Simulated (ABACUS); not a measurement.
## YHg: 7 runs along one coordinate

System: YHg (2 atoms in the cell).
Method: Kohn-Sham DFT of a periodic cell, PBE, PseudoDojo NC SR 0.4.1 PBE standard, no spin polarisation (ABACUS 3.10.1).

The 7 runs differ only in the geometry, by an even scaling of the cell at fixed fractional positions. The structure derives from an entry of the Crystallography Open Database.

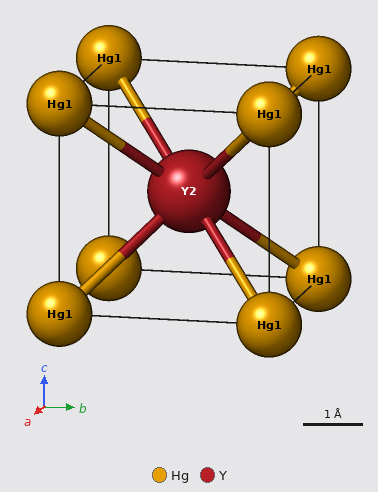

Figure 1. The structure of run 4 (ball-and-stick view of the cell of the calculation, seen slightly off an axis; atoms are numbered from 1 in the order of the input).

## The input of run 4
```
INPUT_PARAMETERS
suffix              YHg
calculation         scf
basis_type          pw
pseudo_dir          ./
symmetry            1
dft_functional      pbe
ecutwfc             73
pseudo_rcut         10
nspin               1
nbands              20
ks_solver           dav
smearing_method     fd
smearing_sigma      0.00367493
scf_thr             1e-08
scf_nmax            100
mixing_type         broyden
mixing_beta         0.7
cal_force           1
cal_stress          1
kpar                4
```

## File STRU of run 4
```
ATOMIC_SPECIES
Hg 200.5920 Hg.upf
Y 88.9058 Y.upf

LATTICE_CONSTANT
1.8897261246

LATTICE_VECTORS
3.6800000000 0.0000000000 0.0000000000
0.0000000000 3.6800000000 0.0000000000
0.0000000000 0.0000000000 3.6800000000

ATOMIC_POSITIONS
Direct

Hg
0.0
1
0.0000000000 0.0000000000 0.0000000000 1 1 1

Y
0.0
1
0.5000000000 0.5000000000 0.5000000000 1 1 1
```

## File KPT of run 4
```
K_POINTS
0
Gamma
7 7 7 0 0 0
```

Command:
```bash
OMP_NUM_THREADS=1 mpirun -np 4 abacus > log
```

Run 5 differs from it as follows:
```diff
-3.6800000000 0.0000000000 0.0000000000
-0.0000000000 3.6800000000 0.0000000000
-0.0000000000 0.0000000000 3.6800000000
+3.7043715712 0.0000000000 0.0000000000
+0.0000000000 3.7043715712 0.0000000000
+0.0000000000 0.0000000000 3.7043715712
```

## Results, with one run withheld

| run | volume per atom (Å³) | free energy per atom, from the lowest run given (meV) | pressure (GPa) |
| --- | --- | --- | --- |
| 1 | 23.423 | 56.61 | 8.16 |
| 2 | 23.921 | 34.42 | 6.12 |
| 3 | 24.420 | 18.24 | 4.28 |
| 4 | 24.918 | 7.47 | 2.64 |
| 5 | 25.416 | ? | ? |
| 6 | 25.915 | 0.00 | −0.15 |
| 7 | 26.413 | 2.36 | −1.35 |

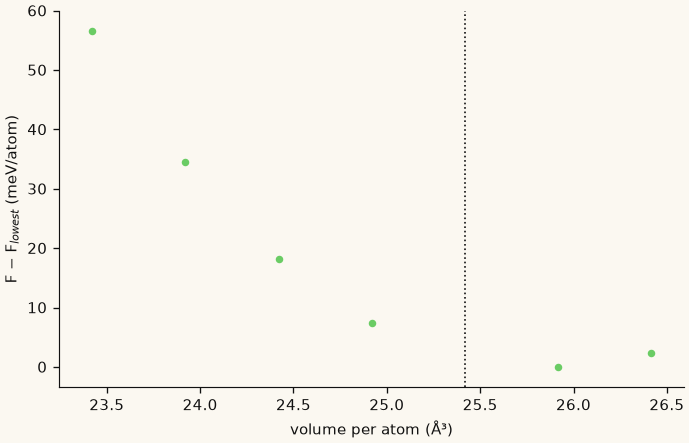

Figure 2. Free energy per atom of the runs given; the dotted line marks run 5.

Fit the runs given and predict run 5.

A cubic polynomial in V^(−2/3) (the Birch–Murnaghan form), fitted to the 6 runs given, misses them by at most 0.01 meV per atom. With x = V^(−2/3) − 0.11760 Å⁻², it reads F = 9.6328 + 5999.8 x + 9.3841e+05 x² + 2.1401e+06 x³ (meV per atom). At run 5 it gives 1.56 meV per atom, and the run itself gives 1.56. The slope of the fit gives a pressure −dF/dV of 1.18 GPa there, and the run prints 1.16 GPa. The fit has its minimum at 25.855 Å³ per atom, where V d²F/dV² gives 66.1 GPa: the bulk modulus at this level, since symmetry fixes the shape and the positions.

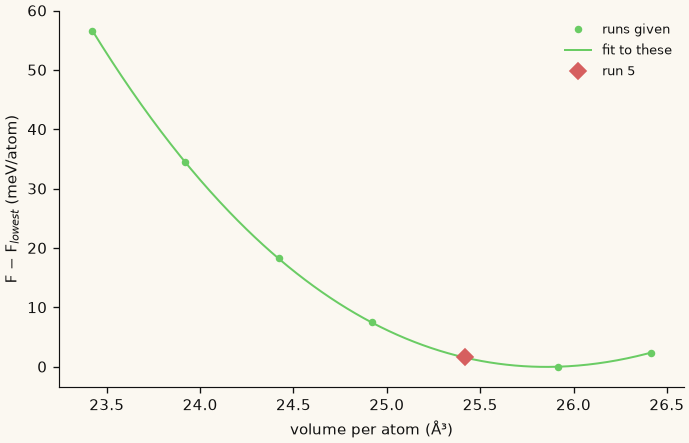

Figure 3. The fit and the withheld run.

## Some lines of the output (run 5)
```
[...]
                          Volume (Bohr^3) = 343.036
                             Volume (A^3) = 50.8327
 E_Fermi        1.0179345600         13.8497102071
 E_Fermi        1.0128124213         13.7800199345
 E_Fermi        1.0097243247         13.7380042256
 E_Fermi        1.0088669556         13.7263391201
 E_Fermi        1.0091122264         13.7296762010
 E_Fermi        1.0090069157         13.7282433743
 E_KS(sigma->0) -414.9150065491      -5645.2082747751
 E_Fermi        1.0090372188         13.7286556699
 final etot is -5645.2143809 eV
 EFERMI = 13.72865567 eV
 TOTAL-PRESSURE: 11.555754 KBAR
 !FINAL_ETOT_IS -5645.2143808612472640 eV
```

Notes: Spin–orbit coupling is left out, which matters for Hg.

Time and hardware: 7 timed runs behind this (PBE equation of state; inputs of 2 atoms) took 4.4 to 5.3 s of wall time each (median 5 s), on 4 MPI ranks of Intel Xeon 6975P-C (Granite Rapids). The hosts were shared with other jobs.
